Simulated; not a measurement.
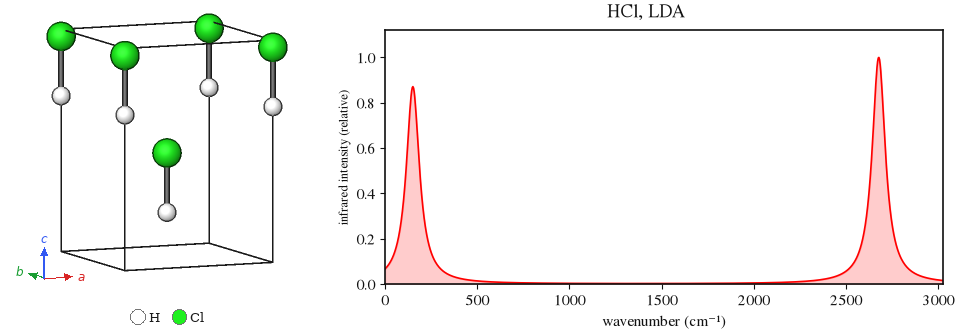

Method: infrared-active and silent optical phonons at the zone centre of an insulator with atoms at rest in the given cell, intensity summed over the level, zero macroscopic field, imaginary frequencies are negative; PAW. Level: LDA, no spin polarisation.

| setting | value |
| --- | --- |
| wave cutoff | 420 eV |
| k mesh | 10×10×10 |
| occupations | fixed |
| pressure | 1 GPa |

Structure:
```cif
data_structure
_symmetry_space_group_name_H-M 'P 1'
_symmetry_Int_Tables_number 1
_cell_length_a 3.4906
_cell_length_b 3.4906
_cell_length_c 3.4906
_cell_angle_alpha 119.456
_cell_angle_beta 119.456
_cell_angle_gamma 90.944
_cell_volume 30.32
loop_
_atom_site_label
_atom_site_type_symbol
_atom_site_fract_x
_atom_site_fract_y
_atom_site_fract_z
_atom_site_occupancy
H1 H 0.70032 0.70032 0.00000 1
Cl1 Cl 0.96768 0.96768 0.00000 1
```

Caption: Infrared spectrum of the zone-centre phonons for HCl, space group I4mm (No. 107). Lines are broadened by Lorentzians of 87 cm⁻¹ full width; the spectrum is scaled to its strongest line. These are zero-field (TO) frequencies; inactive modes don't show. The conventional cell is drawn beside the plot.

The strongest infrared line is at 2676.4 cm⁻¹, followed by 151.2 (87 % of it).

Limits of the calculation: structure snapped to symmetry.

Cost: the LDA phonon run behind this needed 42 s of wall time on one thread (processor not recorded). The program was a development build.
